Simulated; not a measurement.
Consider this structure.

```
Zr S
1.0
     3.71231    0.00000    0.00000
     0.00000    3.71231    0.00000
     0.00000    0.00000    5.25000
Zr S
2 2
Direct
  0.50000 0.50000 0.95238
  0.00000 0.00000 0.45238
  0.50000 0.50000 0.50000
  0.00000 0.00000 0.00000
```

Question: What would you see if this were drawn?

Answer: The formula is ZrS. Space group: I4mm (No. 107). Lattice: body-centred tetragonal. Cell content: 2 Zr, 2 S, that is 2 formula units. The neighbours of Zr are six S in a distorted octahedral arrangement at 2.37 to 2.88 Å. S bonds to six Zr in a distorted octahedral arrangement at 2.37 to 2.88 Å. Some metal-metal contacts may not be counted. The bonds build a three-dimensional framework.

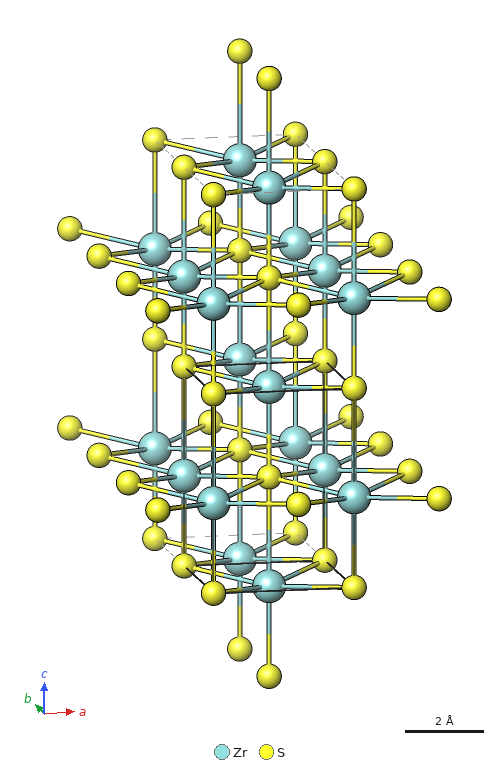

Ball-and-stick drawing of the structure, looking slightly off an axis. The picture spans 1×2×2 cells, one conventional unit cell being drawn with solid lines. A few atoms beyond the faces are included.

It goes back to a structure as deposited in the Crystallography Open Database. The cell was then strained or its atoms displaced on purpose. A calculation with the program used it as input.

At this level of theory the cell isn't at rest (forces up to 1.8 eV/Å), so its distances can differ from those at equilibrium, the more so the softer the solid.

Time and hardware: the r2SCAN single point behind this (2 atoms in its input) took 49 s of wall time on one thread (processor not recorded). The program was a development build.
